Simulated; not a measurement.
# Calculations on Ni3Ge

### Relaxation

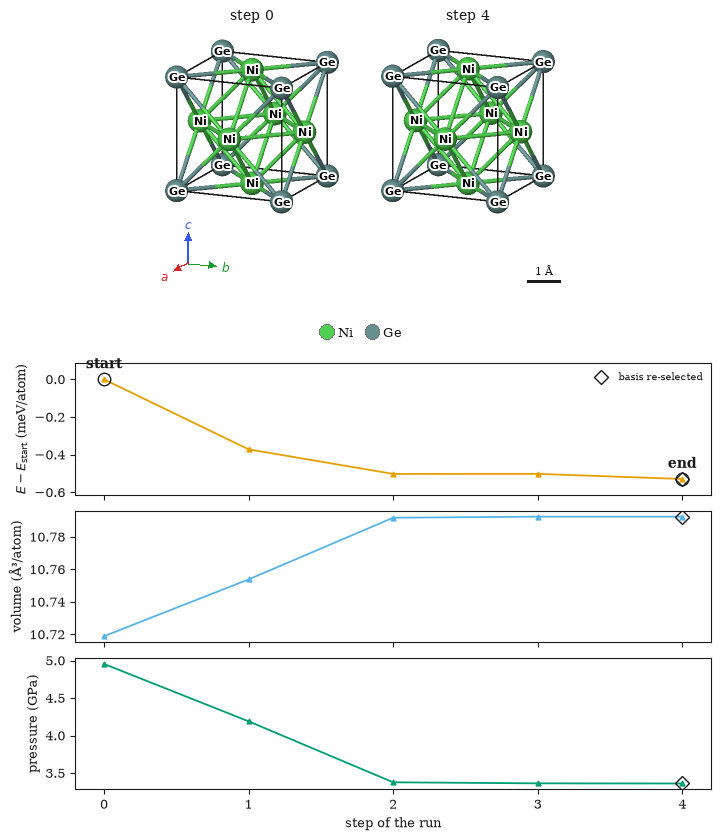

First and last geometry of a relaxation of a crystal of Ni₃Ge (set up in P4/mmm), with the history of the run. Style: ball-and-stick. Shown: the cell of the calculation, slightly off an axis.

Case: biaxial strain in the a-b plane of -1.5 %; c and atoms relaxed.

The calculation used DFT PBEsol, scalar-relativistic, plane waves, PAW.

Input file:
```yaml
crystal:
  lattice:
    - [3.472040582, 0.0, 0.0]
    - [0.0, 3.472040582, 0.0]
    - [0.0, 0.0, 3.5566385251]
  atoms:
    - { symbol: Ni, position: [0.5, 0.0, 0.5] }
    - { symbol: Ni, position: [0.0, 0.5, 0.5] }
    - { symbol: Ni, position: [0.5, 0.5, 0.0] }
    - { symbol: Ge, position: [0.0, 0.0, 0.0] }
basis:
  ecutwfc: 420
kpoints:
  mp_grid: { grid: [14, 14, 14] }
hamiltonian:
  xc: pbesol
scf:
  occupations: { method: gaussian, width: 0.1 }
output:
  forces: true
  stress: true
  eigenvalues: true
relax:
  adjacent_minimum: "off"
  f_tol: 0.008
  max_steps: 40
  cell: { stress_tol: 0.015, fix: [a, b, gamma] }
```

Command:
```bash
dft run input.yaml --threads 1 --pin off --max-ram 2560MiB --backend cpu --events-out ev --progress --plain --runs-dir out
```

Read the history and describe the run.

Answer. It converged. After 3 accepted moves (4 points after the start) the energy has fallen by 0.5 meV per atom. All forces vanish by symmetry, so only the cell relaxes. Pressure: 4.96 GPa at the start and 3.36 GPa at the end. At 1 point the geometry stayed and the basis and grid were re-selected for the new cell (energy shift of less than 0.05 meV per atom at most each time). No atom moves by more than 0.005 Å relative to the cell. The drawn cell changes as follows: a = b unchanged at 3.472 Å, c 3.557 → 3.581 Å (+0.7 %); the volume changes by +0.7 %. Some distances before and after: Ni1–Ni3 2.485 → 2.494 Å, Ni1–Ge4 2.485 → 2.494 Å. The space group stays P4/mmm (No. 123). The run took 100 s on 1 thread of AMD EPYC 7R43 64-Core Processor (Zen 3) (shared host), peak memory 0.7 GiB.

### Relaxation

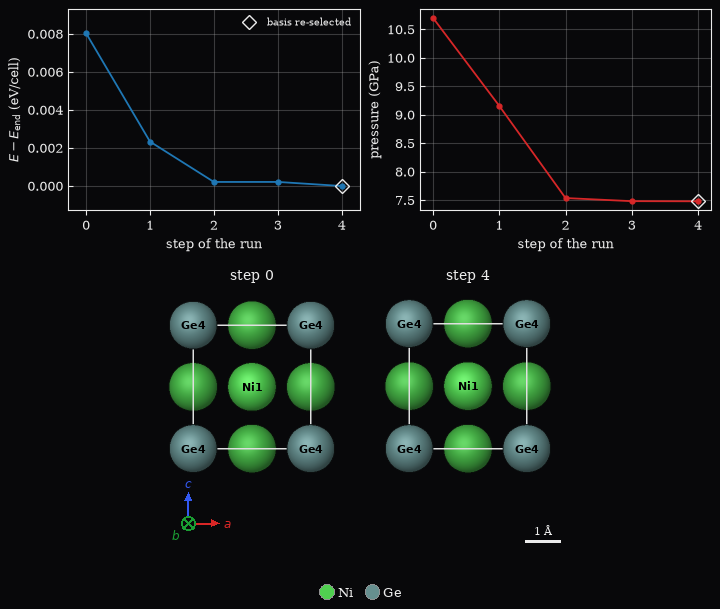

First and last geometry of a relaxation of solid Ni3Ge (set up in P4/mmm), with the history of the run. The picture is a spheres-only view of the cell of the calculation, seen along the b axis.

Case: biaxial strain in the a-b plane of -3.0 %; c and atoms relaxed.

Theory: DFT PBEsol, scalar-relativistic, plane waves, PAW. Settings: plane-wave cutoff 420 eV; k-point mesh 14 × 14 × 14; occupations gaussian; smearing width 0.1 eV; no spin polarisation; cell relaxed at fixed a, b, gamma; force threshold 0.008 eV/Å; at most 40 steps.

What do the curves and the structures tell?

It converged. The atoms keep their places relative to the cell (all moves are under 0.005 Å). The volume changes by +1.3 %, with a = b unchanged at 3.419 Å, c 3.588 → 3.635 Å (+1.3 %). Among the contacts that change: Ni–Ni 2.478 → 2.495 Å, Ge–Ni 2.478 → 2.495 Å. The space group stays P4/mmm (No. 123). After 3 accepted moves (4 points after the start) the energy has fallen by 8.0 meV per cell of the calculation. All forces vanish by symmetry, so only the cell relaxes. The pressure goes from 10.70 to 7.48 GPa. At 1 point the geometry stayed and the basis and grid were re-selected for the new cell (energy shift of 0.2 meV per cell of the calculation at most each time). The run took 87 s on 1 thread of AMD EPYC 7R43 64-Core Processor (Zen 3) (shared host), peak memory 0.7 GiB.

### Series

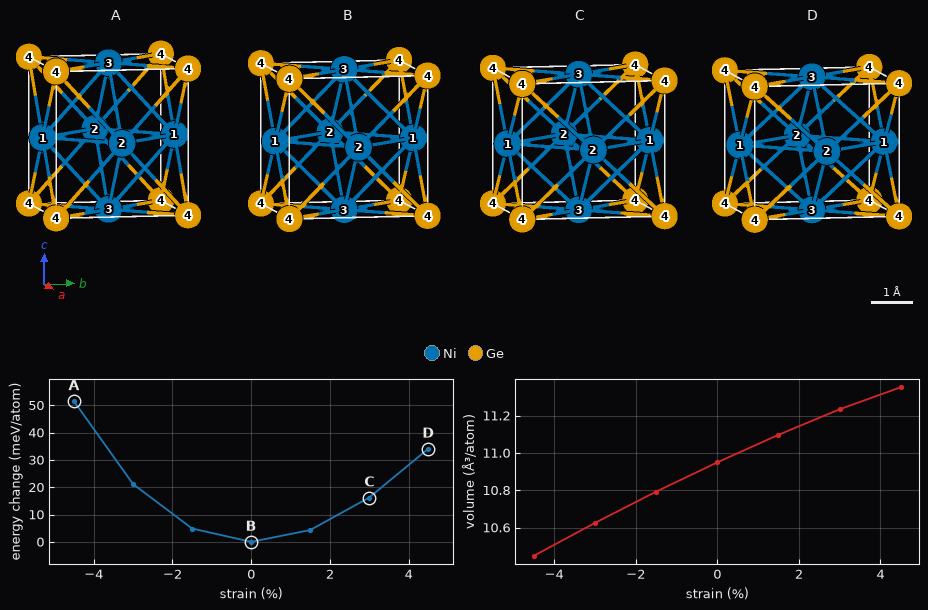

Members of a series of calculations on crystalline Ni3Ge (set up in Pm-3m), marked on the first curve. A ball-and-stick model of the cell of the calculation, seen slightly off an axis.

Method: DFT PBEsol, scalar-relativistic, plane waves, PAW. Settings: plane-wave cutoff 420 eV; k-point mesh 14 × 14 × 14; occupations gaussian; smearing width 0.1 eV; no spin polarisation.

Describe the series.

Answer. Biaxial strain in the a–b plane, c and atoms relaxed. A (strain −4.5 %): energy change 51.5 meV/atom, volume 10.45 Å³ per atom. B (strain 0.0 %): energy change 0.0 meV/atom, volume 10.95 Å³ per atom. C (strain 3.0 %): energy change 16.2 meV/atom, volume 11.23 Å³ per atom. D (strain 4.5 %): energy change 34.1 meV/atom, volume 11.35 Å³ per atom. The rest compares A with D. Cell: a = b 3.366 → 3.684 Å (+9.4 %), c 3.688 → 3.347 Å (−9.3 %). Volume +8.7 %. Near-neighbour distances before and after: Ge–Ni 2.380 → 2.605 Å, Ni–Ni 2.380 → 2.605 Å, Ni–Ni 2.497 → 2.488 Å.
